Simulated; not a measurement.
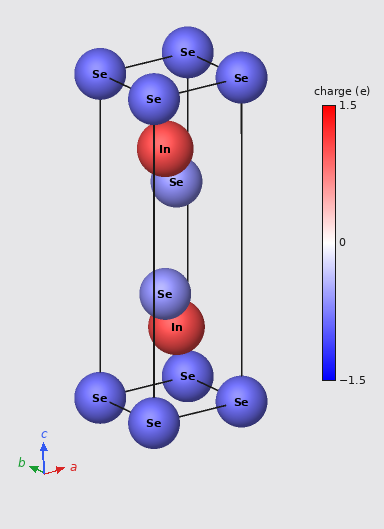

The crystal in a spheres-only representation, seen slightly off an axis. Atoms at the boundary of the simulation cell (the box) are drawn once for each face, edge or corner they touch. The atoms of this In2Se3 cell are coloured by their Bader charge.

Method used: DFT PBEsol+D3(BJ), scalar-relativistic, plane waves, PAW. It ran with plane waves to 420 eV, Brillouin-zone sampling on a 10×10×4 mesh, Gaussian smearing of 0.1 eV, no spin polarisation.

**Interpret the colouring.**

Most positive: In; most negative: Se. Charges: about In +1.0 e; Se -0.8 to -0.6 e.

Starting structure: a structure listed in the Materials Project. Earlier steps of the study may have refined or changed the cell and positions. It went into a calculation with the program.

Timing: the PBEsol+D3(BJ) single point behind this (5 atoms in its input) took 4.1 min of wall time on one thread of Intel Xeon Platinum 8375C (Ice Lake), with a peak memory of 2.1 GiB. The host was shared, so the time is rough. The program was a development build.
